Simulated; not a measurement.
Geometry relaxation, with input and output: Al$_{9}$N (part 2 of 2)

The same run, continued: Al$_{9}$N (slab, 10 atoms in the cell); DFT PBEsol, scalar-relativistic, plane waves, PAW, no spin polarisation; cutoff 420 eV, 12×12×1 k-mesh, Gaussian smearing of 0.1 eV. The structure derives from a Materials Project entry. The input holds or restrains some coordinates. It belongs to a series of runs on one base structure; here: N over the place (0/4, 2/4) of the surface cell, its height relaxed.

Geometry of the input (Å; fractional positions):
```
2.8363  0.0000  0.0000
-1.4181  2.4563  0.0000
0.0000  0.0000  37.6443
Al 0.3333  0.6667  0.2258
Al 0.0000  0.0000  0.2877
Al 0.6667  0.3333  0.3496
Al 0.0000  0.0000  0.4115
Al 0.3333  0.6667  0.4729
Al 0.0000  0.0000  0.5343
Al 0.6667  0.3333  0.5966
Al 0.0000  0.0000  0.6584
Al 0.3333  0.6667  0.7209
N  0.3333  1.1667  0.7555
```

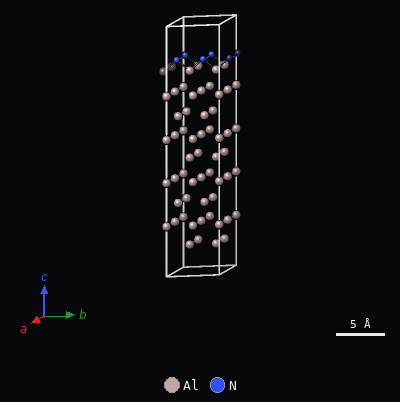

**Figure 1.** The geometry at step 2 of the log (ball-and-stick view of the 2 × 2 repeat of the cell, with the vacuum cut short, seen slightly off an axis; neighbours outside the cell are drawn fainter).

Output, continued:
```
SCF iter   1: F=—  HF=-5097.431851 eV  |F-HF|=—  |Δ(HF+E_count)|=         —  Δρ=7.22e-3  dr2=1.28e0  ethr=3.10e-3  p=-0.151 e·Å  D=-1.05e-1 V/Å  ΔV_dip=3.93 eV  dr2_dipole=8.79e-1  V_vac-E_F(+/−)=8.10/4.17 eV  ⟨swp⟩=2.3  Hψ=2350  notcnv=0  defer=130
efield: sawtooth ramp at fractional position 0.9706 (handed on by an earlier solve), width 0.0400; the density the first Hamiltonian is built on has a dipole p = -0.151 e·Å; the dipole correction subtracts the counter field D = -1.05e-1 V/Å, which shifts the + side's vacuum level by +3.93 eV against the − side's; the planar-averaged density in the ramp window peaks in size at 2.9e-7 e/Å³
preconditioner: auto → LDOS  [metal: Δε(μ)=0.010 eV  Ē_g=7.531 eV  σ=0.100 eV  W_gap=0.06  n_scr=22 (ndim 8)  ℏωp=13.0 eV  f_vac=0.377  D(μ)=2.23/eV (n_scr^D=14)  β→1.0]
SCF iter   2: F=—  HF=-5097.401649 eV  |F-HF|=—  |Δ(HF+E_count)|=   3.02e-2  Δρ=2.90e-3  dr2=1.61e-1  ethr=3.10e-3  p=-0.147 e·Å  D=-1.02e-1 V/Å  ΔV_dip=3.83 eV  dr2_dipole=1.26e-1  V_vac-E_F(+/−)=7.91/4.08 eV  ⟨swp⟩=1.2  Hψ=1506  notcnv=0  defer=131
SCF iter   3: F=—  HF=-5097.397797 eV  |F-HF|=—  |Δ(HF+E_count)|=   3.85e-3  Δρ=9.82e-4  dr2=3.56e-2  ethr=5.04e-4  p=-0.150 e·Å  D=-1.04e-1 V/Å  ΔV_dip=3.90 eV  dr2_dipole=2.90e-2  V_vac-E_F(+/−)=8.04/4.14 eV  ⟨swp⟩=2.0  Hψ=1439  notcnv=0  defer=142
SCF iter   4: F=—  HF=-5097.397053 eV  |F-HF|=—  |Δ(HF+E_count)|=   7.45e-4  Δρ=3.01e-4  dr2=8.37e-4  ethr=1.11e-4  p=-0.150 e·Å  D=-1.03e-1 V/Å  ΔV_dip=3.89 eV  dr2_dipole=8.28e-6  V_vac-E_F(+/−)=8.00/4.11 eV  ⟨swp⟩=1.6  Hψ=1174  notcnv=0  defer=142
SCF iter   5: F=—  HF=-5097.397022 eV  |F-HF|=—  |Δ(HF+E_count)|=   3.01e-5  Δρ=1.01e-4  dr2=5.05e-5  ethr=2.62e-6  p=-0.149 e·Å  D=-1.03e-1 V/Å  ΔV_dip=3.87 eV  dr2_dipole=1.81e-5  V_vac-E_F(+/−)=7.99/4.12 eV  ⟨swp⟩=1.9  Hψ=1326  notcnv=0  defer=140
SCF iter   6: F=—  HF=-5097.397027 eV  |F-HF|=—  |Δ(HF+E_count)|=   4.83e-6  Δρ=3.78e-5  dr2=7.19e-5  ethr=8.21e-8  p=-0.149 e·Å  D=-1.03e-1 V/Å  ΔV_dip=3.87 eV  dr2_dipole=9.45e-6  V_vac-E_F(+/−)=7.98/4.12 eV  ⟨swp⟩=24.0  Hψ=14643  notcnv=0
SCF iter   7: F=-5097.397002 eV  HF=-5097.397028 eV  |F-HF|=2.54e-5  |Δ(HF+E_count)|=   2.23e-7  Δρ=1.91e-5  dr2=1.56e-5  ethr=8.21e-8  p=-0.149 e·Å  D=-1.03e-1 V/Å  ΔV_dip=3.86 eV  dr2_dipole=1.03e-5  V_vac-E_F(+/−)=7.98/4.12 eV  ⟨swp⟩=14.3  Hψ=9810  notcnv=0
SCF 4 converged in 7 iterations: F = -5097.397002 eV  dr2 = 1.56e-5
relax step   4: F+E_penalty+E_count = -5097.39700216 eV  Δ(F+E_penalty+E_count) = -1.475e-2 eV  max|allowed force component| = 1.601e-1 eV/Å  Δτ_max = 0.0635 Å  (7 SCF iters, dr2 threshold 2.63e-5 eV, accepted)
SCF iter   1: F=—  HF=-5097.399199 eV  |F-HF|=—  |Δ(HF+E_count)|=         —  Δρ=1.59e-3  dr2=8.13e-2  ethr=1.24e-3  p=-0.149 e·Å  D=-1.03e-1 V/Å  ΔV_dip=3.86 eV  dr2_dipole=5.77e-2  V_vac-E_F(+/−)=7.97/4.10 eV  ⟨swp⟩=1.0  Hψ=1808  notcnv=0  defer=10
efield: sawtooth ramp at fractional position 0.9706 (handed on by an earlier solve), width 0.0400; the density the first Hamiltonian is built on has a dipole p = -0.149 e·Å; the dipole correction subtracts the counter field D = -1.03e-1 V/Å, which shifts the + side's vacuum level by +3.86 eV against the − side's; the planar-averaged density in the ramp window peaks in size at 2.1e-7 e/Å³
preconditioner: auto → LDOS  [metal: Δε(μ)=0.004 eV  Ē_g=7.474 eV  σ=0.100 eV  W_gap=0.02  n_scr=22 (ndim 8)  ℏωp=13.0 eV  f_vac=0.376  D(μ)=3.26/eV (n_scr^D=16)  β→1.0]
SCF iter   2: F=—  HF=-5097.397889 eV  |F-HF|=—  |Δ(HF+E_count)|=   1.31e-3  Δρ=4.04e-4  dr2=1.47e-3  ethr=2.54e-4  p=-0.149 e·Å  D=-1.03e-1 V/Å  ΔV_dip=3.88 eV  dr2_dipole=8.67e-4  V_vac-E_F(+/−)=8.00/4.12 eV  ⟨swp⟩=1.1  Hψ=1478  notcnv=0  defer=36
SCF iter   3: F=—  HF=-5097.398046 eV  |F-HF|=—  |Δ(HF+E_count)|=   1.57e-4  Δρ=8.34e-5  dr2=3.84e-5  ethr=4.58e-6  p=-0.149 e·Å  D=-1.03e-1 V/Å  ΔV_dip=3.86 eV  dr2_dipole=1.04e-6  V_vac-E_F(+/−)=7.97/4.11 eV  ⟨swp⟩=2.2  Hψ=1672  notcnv=0  defer=36
SCF iter   4: F=—  HF=-5097.398039 eV  |F-HF|=—  |Δ(HF+E_count)|=   7.02e-6  Δρ=4.28e-5  dr2=1.48e-5  ethr=5.48e-9  p=-0.149 e·Å  D=-1.03e-1 V/Å  ΔV_dip=3.87 eV  dr2_dipole=4.88e-6  V_vac-E_F(+/−)=7.99/4.11 eV  ⟨swp⟩=21.3  Hψ=13152  notcnv=0
iter 5 did not close the SCF: its close was put off until two iterations running show no level that it waits for move by more than its bar (scf_convergence_deferred on its scf_iter line)
SCF iter   5: F=-5097.398042 eV  HF=-5097.398042 eV  |F-HF|=8.98e-8  |Δ(HF+E_count)|=   3.20e-6  Δρ=1.25e-5  dr2=1.15e-6  ethr=5.48e-9  p=-0.149 e·Å  D=-1.03e-1 V/Å  ΔV_dip=3.88 eV  dr2_dipole=9.06e-8  V_vac-E_F(+/−)=7.99/4.11 eV  ⟨swp⟩=15.1  Hψ=10755  notcnv=0
iter 6 did not close the SCF: its close was put off until two iterations running show no level that it waits for move by more than its bar (scf_convergence_deferred on its scf_iter line)
SCF iter   6: F=-5097.398043 eV  HF=-5097.398043 eV  |F-HF|=4.05e-8  |Δ(HF+E_count)|=   8.49e-7  Δρ=3.74e-6  dr2=1.29e-7  ethr=3.60e-9  p=-0.149 e·Å  D=-1.03e-1 V/Å  ΔV_dip=3.88 eV  dr2_dipole=4.81e-9  V_vac-E_F(+/−)=7.99/4.11 eV  ⟨swp⟩=13.0  Hψ=9588  notcnv=0
iter 7 did not close the SCF: its close was put off until two iterations running show no level that it waits for move by more than its bar (scf_convergence_deferred on its scf_iter line)
SCF iter   7: F=-5097.398043 eV  HF=-5097.398043 eV  |F-HF|=2.24e-8  |Δ(HF+E_count)|=   4.09e-8  Δρ=9.56e-7  dr2=2.44e-8  ethr=4.03e-10  p=-0.149 e·Å  D=-1.03e-1 V/Å  ΔV_dip=3.88 eV  dr2_dipole=1.40e-8  V_vac-E_F(+/−)=7.99/4.11 eV  ⟨swp⟩=11.0  Hψ=8739  notcnv=0
SCF iter   8: F=-5097.398043 eV  HF=-5097.398043 eV  |F-HF|=2.91e-11  |Δ(HF+E_count)|=   1.27e-8  Δρ=4.16e-7  dr2=1.16e-9  ethr=7.63e-11  p=-0.149 e·Å  D=-1.03e-1 V/Å  ΔV_dip=3.88 eV  dr2_dipole=6.63e-10  V_vac-E_F(+/−)=7.99/4.11 eV  ⟨swp⟩=10.0  Hψ=7561  notcnv=0
SCF 5 converged in 8 iterations: F = -5097.398043 eV  dr2 = 1.16e-9
relax step   5: F+E_penalty+E_count = -5097.39804274 eV  Δ(F+E_penalty+E_count) = -1.041e-3 eV  max|allowed force component| = 1.993e-2 eV/Å  Δτ_max = 0.0112 Å  (8 SCF iters, dr2 threshold 1.75e-6 eV, accepted)
iter 1 solved again at ethr=6.29e-11 eV; its pass at ethr=3.10e-3 eV (dr2=2.01e-8 eV) is discarded
SCF iter   1: F=—  HF=-5097.398007 eV  |F-HF|=—  |Δ(HF+E_count)|=         —  Δρ=1.37e-6  dr2=2.05e-8  ethr=6.29e-11  p=-0.149 e·Å  D=-1.03e-1 V/Å  ΔV_dip=3.88 eV  dr2_dipole=7.22e-10  V_vac-E_F(+/−)=7.99/4.11 eV  ⟨swp⟩=1.3  Hψ=3399  notcnv=0
efield: sawtooth ramp at fractional position 0.9706 (handed on by an earlier solve), width 0.0400; the density the first Hamiltonian is built on has a dipole p = -0.149 e·Å; the dipole correction subtracts the counter field D = -1.03e-1 V/Å, which shifts the + side's vacuum level by +3.88 eV against the − side's; the planar-averaged density in the ramp window peaks in size at 2.3e-7 e/Å³
preconditioner: auto → LDOS  [metal: Δε(μ)=0.047 eV  Ē_g=7.481 eV  σ=0.100 eV  W_gap=0.26  n_scr=22 (ndim 8)  ℏωp=13.0 eV  f_vac=0.376  D(μ)=2.97/eV (n_scr^D=16)  β→1.0]
SCF iter   2: F=-5097.398043 eV  HF=-5097.398043 eV  |F-HF|=5.45e-8  |Δ(HF+E_count)|=   3.53e-5  Δρ=1.65e-6  dr2=6.20e-8  ethr=6.29e-11  p=-0.149 e·Å  D=-1.03e-1 V/Å  ΔV_dip=3.88 eV  dr2_dipole=2.71e-10  V_vac-E_F(+/−)=7.99/4.11 eV  ⟨swp⟩=12.6  Hψ=8926  notcnv=0
SCF 6 converged in 2 iterations: F = -5097.398043 eV  dr2 = 6.20e-8
relax step   6: F+E_penalty+E_count = -5097.39804269 eV  Δ(F+E_penalty+E_count) = +5.283e-8 eV  max|allowed force component| = 1.987e-2 eV/Å  Δτ_max = 0.0000 Å  (2 SCF iters, accepted)
WARN: The output density's exchange-correlation potential varies sharply where the density is thin. Do not read a vacuum level from v_tot or v_xc, or from such a field of the output density. On a cell that repeats whose density bears no net charge and no dipole along the vacuum's axis use v_es (v_loc + v_h of the components); under efield.dipole_correction with no amplitude use v_es + v_field, which holds any external_charges[].barrier, or the levels of the report's work_function block, which leave it out; under a non-zero efield.amplitude the vacuum is tilted and has no level; on a cell that repeats and bears such a dipole with no correction it is tilted too, and efield.dipole_correction with no amplitude gives each side of its ramp a level where efield: is served; in a cell that repeats whose density bears a net charge (total_charge, or a fill off its count) it is curved and has none; of a slab under crystal.periodic whose density bears no net charge use v_es, which has a level on each side, short of where the two are joined; of another it falls or rises all the way out and has none; of a slab beside external_charges read slab_vacuum_level instead, which it has where they leave it neutral. The grid or the basis barely resolves most such structure, and the values can differ between equally converged runs; as a rule a tighter scf.convergence.dr2_threshold does not remove it. Where the density itself ripples (under the LDA too) a higher basis.ecutwfc lessens it. The files hold the spikes' plane waves up to the density's cutoff. Files: v_tot_of_output_density and the like, and their columns of v_z.tsv (output.write_potential); v_xc_of_output_density and the like, and their columns of v_comp_z.tsv (output.write_potential_components). Measured: with its Gaussian average of σ = 0.25 Å subtracted twice, the exchange-correlation potential is over 0.1 eV at 1 of the grid points where the equally averaged density (valence and model cores) is under 1e-3 e/Å³, and 0.114 eV at the most among them, at an averaged density of 4.8e-8 e/Å³. The input density's (outcome.potential() and, of a run that writes arrays, v_tot and v_xc) is over 0.1 eV, so measured, at 3 points of its own thin density, 0.147 eV at the most. See output.write_potential in the manual, Limitations
SCF converged after 2 iterations
Free energy (F): -5097.398043 eV
Harris-Foulkes:  -5097.398043 eV  (|F-HF|=5.45e-8)
Internal energy: -5097.383173 eV  (E = F + TS)
E sigma→0 (E₀):  -5097.390608 eV
Entropy (-TS):   -0.014870 eV (-1.487 meV/atom)
Fermi energy:    2.013925 eV
Dipole field:    D = -0.103035 V/Å  (p = -0.149332 e·Å, saw-weighted, corrected)
Work function:   Φ+ = 7.9928 eV   Φ− = 4.1141 eV
Levels:          The Fermi level and band energies are counted from a zero that moves with the ramp; work functions are not
--- Per-component energies (eV) ---
  E_band       = -84.108423
  E_kinetic    = 337.977361
  E_local      = -12886.922897  (includes V_loc(G=0)·N_el)
  E_nonlocal   = 142.306185
  E_hartree    = 6354.795684
  E_xc         = -414.085602
  E_vxc        = -338.062326  (∫ρ·V_xc dr)
  E_paw        = -4215.446971  (= ΣΔE_a)
  E_vpaw       = -52.146482  (= ΣTr[D̂ρ^β])
  E_aug_tail   = 0.000064  (compensation charges beyond the density's cutoff)
  E_efield     = 0.007693  (sawtooth field / dipole correction)
  E_vefield    = 3.137095  (∫n·V_field dr)
  E_ewald      = 5583.784960
  E_core_change = 0.200350  (= ΣΔE_core)
  E_smearing   = -0.014870  (= −TS)
  E_closure    = 0.000000  (closes the sum)
  Σ components = -5097.398043   (vs F -5097.398043, Δ=0.00e0)
--- Forces (eV/Å), atoms counted from 1 ---
  atom   1  Al    -0.00060744    -0.00035070    -0.00867888
  atom   2  Al    -0.00635696    -0.00367019     0.03499085
  atom   3  Al     0.00922003     0.00532319    -0.03222235
  atom   4  Al    -0.00457151    -0.00263936     0.01648501
  atom   5  Al    -0.00068487    -0.00039541    -0.04036740
  atom   6  Al     0.02345801     0.01354349     0.07539169
  atom   7  Al    -0.03789797    -0.02188040    -0.03212924
  atom   8  Al     0.02694842     0.01555868    -0.25527418
  atom   9  Al     0.01203318     0.00694736     0.22191219
  atom  10  N     -0.02154610    -0.01243964     0.01987342
  max |Σ_I F_I| component: 1.89e-5 eV/Å
--- Band table (eV; the first three rows and the last of 43) ---
  k-point 0: bands = ["-12.9275", "-9.1424", "-8.8547", "-8.4325", "-7.8251", "-7.0468", "-6.1426", "-5.0891", "-3.9196", "-2.6575", "-1.3697", "-0.0856", "1.2417", "1.6878", "2.7271", "3.3520", "4.2620", "5.5949", "6.4531", "7.3571", "8.3015", "9.3544", "9.8361", "10.3652", "11.0550", "11.6770"]
  k-point 1: bands = ["-12.8236", "-8.9725", "-8.6853", "-8.2640", "-7.6577", "-6.8809", "-5.9785", "-4.9270", "-3.7608", "-2.5007", "-1.2221", "0.0502", "1.2336", "1.5013", "2.8545", "3.1728", "4.4293", "5.7595", "6.6159", "7.5199", "8.4567", "9.4950", "9.9844", "10.2659", "10.3645", "10.6198"]
  k-point 2: bands = ["-12.5238", "-8.4640", "-8.1785", "-7.7600", "-7.1569", "-6.3847", "-5.4883", "-4.4434", "-3.2878", "-2.0345", "-0.7878", "0.3043", "0.5793", "1.8284", "2.7256", "3.3388", "4.8513", "6.1692", "6.8853", "7.3158", "7.4064", "7.7239", "8.0325", "8.3547", "8.8399", "9.0783"]
  k-point 42: bands = ["-10.9032", "-3.4636", "-3.1888", "-3.1132", "-2.9024", "-2.8376", "-2.5148", "-2.4397", "-2.0418", "-1.8578", "-1.1118", "-0.9322", "-0.4359", "-0.1808", "0.6508", "0.6616", "0.9932", "1.2628", "2.0784", "2.3710", "3.2845", "3.5484", "4.8043", "4.9740", "6.2610", "6.3777"]
--- Relaxed structure (6 steps of the walk, 6 accepted, 0 SCFs on fresh bases) ---
  F+E_penalty+E_count = -5097.39804269 eV   max|allowed force component| = 1.987e-2 eV/Å
  atoms:
    - { symbol: Al, position: [0.33333333330000003, 0.6666666666499999, 0.22579780330000002] }
    - { symbol: Al, position: [-6.162975822039155e-33, -9.159339953125231e-17, 0.2877072406] }
    - { symbol: Al, position: [0.6666666667000001, 0.3333333333499999, 0.34961667790000006] }
    - { symbol: Al, position: [-6.162975822039155e-33, -9.159339953125231e-17, 0.41152611530000005] }
    - { symbol: Al, position: [0.33333333330000003, 0.6666666666499999, 0.4729161237] }
    - { symbol: Al, position: [-6.162975822039155e-33, -9.159339953125231e-17, 0.5342805556000001] }
    - { symbol: Al, position: [0.6666666667000001, 0.3333333333499999, 0.5966221375] }
    - { symbol: Al, position: [-6.162975822039155e-33, -9.159339953125231e-17, 0.6583877038] }
    - { symbol: Al, position: [0.33333333330000003, 0.6666666666499999, 0.7209215701000001] }
    - { symbol: N, position: [0.3333333332999999, 1.16666666665, 0.746311438178608] }
```

Trajectory as extended XYZ (Å, eV, eV/Å), 6 frames, from step=1 to step=6:
```
10
Lattice="2.8363 0.0000 0.0000 -1.4181 2.4563 0.0000 0.0000 0.0000 37.6443" Properties=species:S:1:pos:R:3:forces:R:3 step=1 energy=-5096.83157
Al    0.0000    1.6375    8.5000   -0.0010  -0.0006  -0.0171
Al    0.0000    0.0000   10.8305    0.0034   0.0020   0.0568
Al    1.4181    0.8188   13.1611   -0.0009  -0.0005  -0.0479
Al    0.0000    0.0000   15.4916    0.0012   0.0007   0.0159
Al    0.0000    1.6375   17.8026   -0.0013  -0.0008  -0.0279
Al    0.0000    0.0000   20.1126    0.0159   0.0092   0.0634
Al    1.4181    0.8188   22.4594   -0.0137  -0.0079   0.0108
Al    0.0000    0.0000   24.7845   -0.0811  -0.0468  -0.0539
Al    0.0000    1.6375   27.1386    0.0184   0.0106   2.7648
N    -0.7091    2.8657   28.4386    0.0591   0.0341  -2.7648
10
Lattice="2.8363 0.0000 0.0000 -1.4181 2.4563 0.0000 0.0000 0.0000 37.6443" Properties=species:S:1:pos:R:3:forces:R:3 step=2 energy=-5097.07882
Al    0.0000    1.6375    8.5000   -0.0011  -0.0007  -0.0058
Al    0.0000    0.0000   10.8305    0.0020   0.0012   0.0557
Al    1.4181    0.8188   13.1611    0.0005   0.0003  -0.0454
Al    0.0000    0.0000   15.4916    0.0003   0.0002   0.0097
Al    0.0000    1.6375   17.8026   -0.0012  -0.0007  -0.0292
Al    0.0000    0.0000   20.1126    0.0175   0.0101   0.0751
Al    1.4181    0.8188   22.4594   -0.0213  -0.0123  -0.0002
Al    0.0000    0.0000   24.7845   -0.0544  -0.0314  -0.1336
Al    0.0000    1.6375   27.1386    0.0177   0.0102   2.3831
N    -0.7091    2.8657   28.3417    0.0403   0.0233  -2.3096
10
Lattice="2.8363 0.0000 0.0000 -1.4181 2.4563 0.0000 0.0000 0.0000 37.6443" Properties=species:S:1:pos:R:3:forces:R:3 step=3 energy=-5097.38225
Al    0.0000    1.6375    8.5000   -0.0008  -0.0005  -0.0034
Al    0.0000    0.0000   10.8305   -0.0042  -0.0024   0.0403
Al    1.4181    0.8188   13.1611    0.0071   0.0041  -0.0368
Al    0.0000    0.0000   15.4916   -0.0033  -0.0019   0.0145
Al    0.0000    1.6375   17.8026   -0.0009  -0.0005  -0.0378
Al    0.0000    0.0000   20.1126    0.0221   0.0127   0.0786
Al    1.4181    0.8188   22.4594   -0.0344  -0.0199  -0.0239
Al    0.0000    0.0000   24.7845    0.0090   0.0052  -0.2446
Al    0.0000    1.6375   27.1386    0.0136   0.0078   0.8245
N    -0.7091    2.8657   28.1467   -0.0081  -0.0046  -0.6118
10
Lattice="2.8363 0.0000 0.0000 -1.4181 2.4563 0.0000 0.0000 0.0000 37.6443" Properties=species:S:1:pos:R:3:forces:R:3 step=4 energy=-5097.39700
Al    0.0000    1.6375    8.5000   -0.0006  -0.0003  -0.0099
Al    0.0000    0.0000   10.8305   -0.0068  -0.0039   0.0339
Al    1.4181    0.8188   13.1611    0.0096   0.0056  -0.0312
Al    0.0000    0.0000   15.4916   -0.0048  -0.0028   0.0170
Al    0.0000    1.6375   17.8026   -0.0006  -0.0004  -0.0410
Al    0.0000    0.0000   20.1126    0.0237   0.0137   0.0746
Al    1.4181    0.8188   22.4594   -0.0386  -0.0223  -0.0341
Al    0.0000    0.0000   24.7845    0.0308   0.0178  -0.2565
Al    0.0000    1.6375   27.1386    0.0116   0.0067   0.0873
N    -0.7091    2.8657   28.0832   -0.0244  -0.0141   0.1601
10
Lattice="2.8363 0.0000 0.0000 -1.4181 2.4563 0.0000 0.0000 0.0000 37.6443" Properties=species:S:1:pos:R:3:forces:R:3 step=5 energy=-5097.39804
Al    0.0000    1.6375    8.5000   -0.0006  -0.0004  -0.0087
Al    0.0000    0.0000   10.8305   -0.0064  -0.0037   0.0350
Al    1.4181    0.8188   13.1611    0.0092   0.0053  -0.0322
Al    0.0000    0.0000   15.4916   -0.0046  -0.0026   0.0165
Al    0.0000    1.6375   17.8026   -0.0007  -0.0004  -0.0403
Al    0.0000    0.0000   20.1126    0.0235   0.0135   0.0754
Al    1.4181    0.8188   22.4594   -0.0379  -0.0219  -0.0322
Al    0.0000    0.0000   24.7845    0.0270   0.0156  -0.2553
Al    0.0000    1.6375   27.1386    0.0120   0.0069   0.2219
N    -0.7091    2.8657   28.0944   -0.0215  -0.0124   0.0199
10
Lattice="2.8363 0.0000 0.0000 -1.4181 2.4563 0.0000 0.0000 0.0000 37.6443" Properties=species:S:1:pos:R:3:forces:R:3 step=6 energy=-5097.39804
Al    0.0000    1.6375    8.5000   -0.0006  -0.0004  -0.0087
Al    0.0000    0.0000   10.8305   -0.0064  -0.0037   0.0350
Al    1.4181    0.8188   13.1611    0.0092   0.0053  -0.0322
Al    0.0000    0.0000   15.4916   -0.0046  -0.0026   0.0165
Al    0.0000    1.6375   17.8026   -0.0007  -0.0004  -0.0404
Al    0.0000    0.0000   20.1126    0.0235   0.0135   0.0754
Al    1.4181    0.8188   22.4594   -0.0379  -0.0219  -0.0321
Al    0.0000    0.0000   24.7845    0.0269   0.0156  -0.2553
Al    0.0000    1.6375   27.1386    0.0120   0.0069   0.2219
N    -0.7091    2.8657   28.0944   -0.0215  -0.0124   0.0199
```

Summary:

```tsv
quantity	value
outcome	converged under the restraints of the input
electrons treated	32
free energy	−5097.3980 eV
work function, top face	7.99 eV
work function, bottom face	4.11 eV
Fermi energy	2.014 eV
gap on the k-point mesh	none (metallic)
final volume	262.26 Å³
work function (upper face)	7.99 eV
largest force (length of the vector) at the end, held atoms and coordinates included	0.257 eV/Å
hardware	1 thread of Intel Xeon @ 2.70GHz, 189 GiB of memory available, shared host
wall time	4.4 min
peak memory	0.6 GiB
```

Notes:

Warnings of the run: the exchange-correlation potential is rough where the density is thin.
